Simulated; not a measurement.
# Fermi surface of Li₃Pb in space group Fm-3m

```yaml
crystal:
  lattice:
    - [0.00000, 3.34350, 3.34350]
    - [3.34350, 0.00000, 3.34350]
    - [3.34350, 3.34350, 0.00000]
  atoms:
    - { symbol: Li, position: [0.50000, 0.50000, 0.50000] }
    - { symbol: Li, position: [0.25000, 0.25000, 0.25000] }
    - { symbol: Li, position: [0.75000, 0.75000, 0.75000] }
    - { symbol: Pb, position: [0.00000, 0.00000, 0.00000] }
```

All numbers here come from DFT PBE, spin-orbit coupling, plane waves, PAW; levels and slopes on a dense k mesh at the converged density. Non-magnetic. With an inversion centre and no moment every band is doubly degenerate; a pair is shown and named once. Mesh 28×28×28, interpolated with the band slopes. Cell and positions as given, without relaxation.

Part 1: The sheets

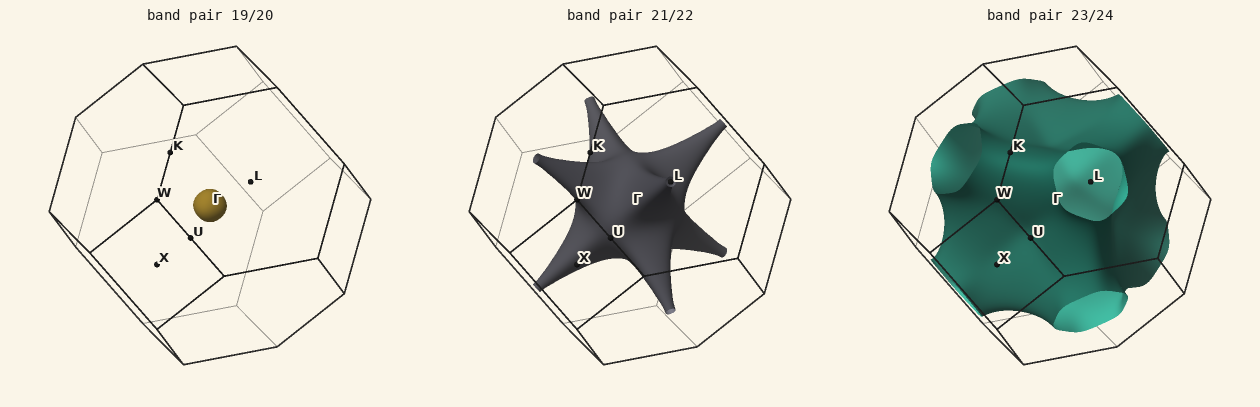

Computed Fermi surface of this crystal. Each panel holds one band. The brighter face of a sheet looks towards empty states.

Question: Describe the Fermi surface sheet by sheet.

Answer: Three doubly degenerate bands cross the Fermi level; this is a three-dimensional metal.

Band pair 19/20: one hole pocket centred at Γ (0.16 % of the zone).
Band pair 21/22: an open hole network that joins neighbouring zones in all directions (8.8 % of the zone).
Band pair 23/24: a multiply connected open sheet, with filled and empty regions both running through the repeated zones in all directions (the band is filled at X and W and empty at Γ and L).
The shape of the surface of band pair 21/22 changes its kind within 0.06 eV of this level, so small parts may appear, vanish, join or separate.

Question: How large are the density of states and the plasma frequency?

Answer: The density of states at the Fermi level is 1.3 states/eV per primitive cell. The intraband plasma frequency is 4.7 eV in all directions.

Part 2: Weight on the atoms

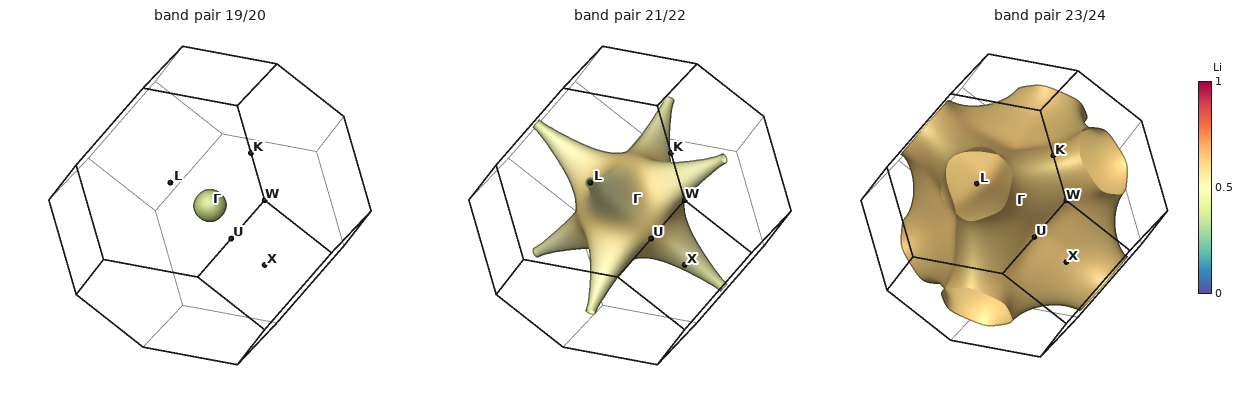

Fermi surface of this crystal, coloured by the weight of the states on Li (Voronoi cells).

Question: How much Li character do the sheets have, and what else?

Answer: Band pair 19/20: Pb (61 %) and Li (39 %). Band pair 21/22: Li (53 %) and Pb (47 %). Band pair 23/24: Li (62 %) and Pb (38 %).

Part 3: Cuts and bands

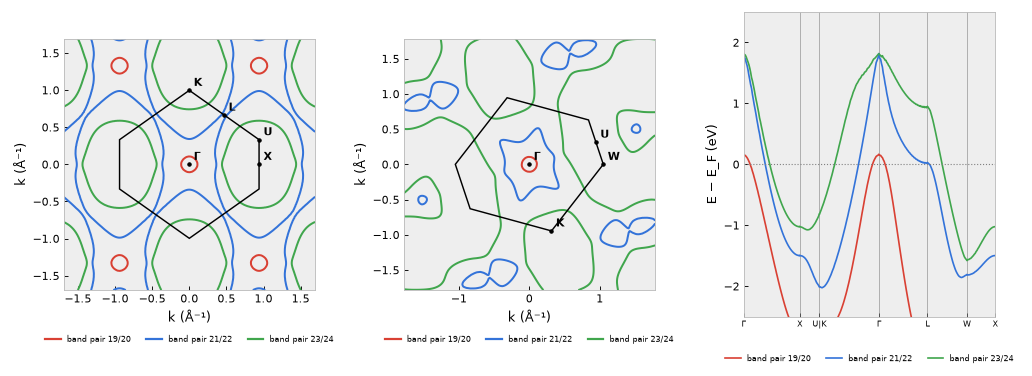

This crystal: cuts through the Fermi surface in the plane through Γ, X and L and the plane through Γ, W and U, and the bands that cross the Fermi level.

Question: Give each band's level at the labelled points, in eV from the Fermi level.

Answer:
```json
{"band": "band pair 19/20", "Γ": "+0.16", "X": "below", "L": "below", "W": "below"}
{"band": "band pair 21/22", "Γ": "+1.81", "X": "−1.50", "L": "+0.03", "W": "−1.81"}
{"band": "band pair 23/24", "Γ": "+1.81", "X": "−1.02", "L": "+0.95", "W": "−1.57"}
```

Negative values are filled states; "above" and "below" lie outside the plotted window.

Part 4: Speeds

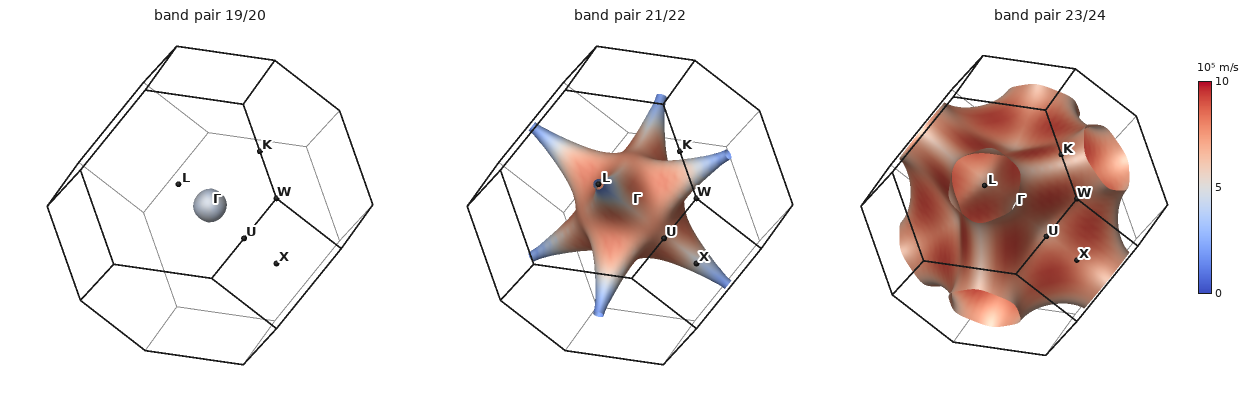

Fermi surface of this crystal, coloured by the Fermi speed.

Question: How fast are the electrons on each sheet?

Answer: Band pair 19/20: 4.3 to 5.1 × 10⁵ m/s over most of the sheet, 4.8 × 10⁵ m/s on average over states. Band pair 21/22: 3.0 to 8.1 × 10⁵ m/s over most of the sheet, 5.8 × 10⁵ m/s on average over states. Band pair 23/24: 6.2 to 9.1 × 10⁵ m/s over most of the sheet, 7.6 × 10⁵ m/s on average over states.

Question: Which of these bands adds most to the density of states at the Fermi level?

Answer: Band pair 23/24, with 0.77 of 1.3 states/eV per cell.

Necks and pockets thinner than about two mesh steps aren't resolved, so separate pockets may in truth be joined.

Cost: 6.6 min on 1 thread of Arm Neoverse V1, with other jobs on the host, peak memory 1.5 GiB.
